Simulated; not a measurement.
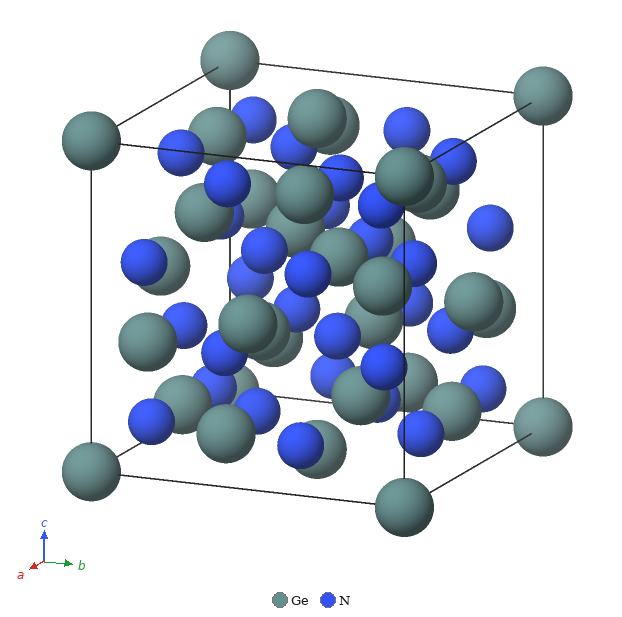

Crystal structure, spheres-only style, seen slightly off an axis. The edges of the conventional unit cell are marked.

Ge₃N₄, space group Fd-3m (No. 227), a = 8.215 Å, b = 8.215 Å, c = 8.215 Å, α = 90.00°, β = 90.00°, γ = 90.00°. Provenance: a structure as deposited in the Crystallography Open Database. Earlier steps of the study may have refined or changed the cell and positions. It was run through an electronic-structure code as a DFT input.

This one geometry was computed with an electronic-structure code (DFT, plane waves, PAW) at five levels of theory: HSE06, PBE0, PBE with spin-orbit coupling, PBE and r2SCAN. It was relaxed beforehand with r2SCAN.

### Which level gives the highest pressure at this volume, and what does that say about its equilibrium volume?

Highest: PBE with spin-orbit coupling (8.3 GPa) and PBE (8.3 GPa), which points to the largest equilibrium volume. Lowest, with the smallest volume: HSE06 (-2.3 GPa) and PBE0 (-2.5 GPa). Levels within 0.5 GPa of each other can't be told apart.

### How does the band gap change with the level of theory?

PBE with spin-orbit coupling: a gap of 2.23 eV, indirect; PBE: a gap of 2.26 eV, indirect; r2SCAN: a gap of 2.68 eV, indirect; HSE06: a gap of 3.44 eV, indirect; PBE0: a gap of 4.16 eV, indirect.

### Collect the results in a table.

| level | cutoff (eV) | k-mesh of the run's cell | gap (eV) | pressure (GPa) |
| --- | --- | --- | --- | --- |
| HSE06 | 420 | 4×4×4 | 3.44 | -2.3 |
| PBE0 | 420 | 4×4×4 | 4.16 | -2.5 |
| PBE with spin-orbit coupling | 420 | 6×6×6 | 2.23 | 8.3 |
| PBE | 420 | 6×6×6 | 2.26 | 8.3 |
| r2SCAN | 500 | 6×6×6 | 2.68 | 0.0 |

Gaps are taken on the k-mesh, the band path or extra points of each run.

Cost: 5 timed runs behind this (inputs of 14 atoms) needed 21 s to 4.1 min of wall time each (median 52 s), on one NVIDIA H100 GPU, with one thread of AMD EPYC 7R13 (Zen 3). Among them: r2SCAN single point, 21 s; PBE band structure, 31 s; PBE0 single point, 3 min; HSE06 single point, 4.1 min. Each time covers all that its run computed. The hosts were shared with other jobs. The program was a development build.
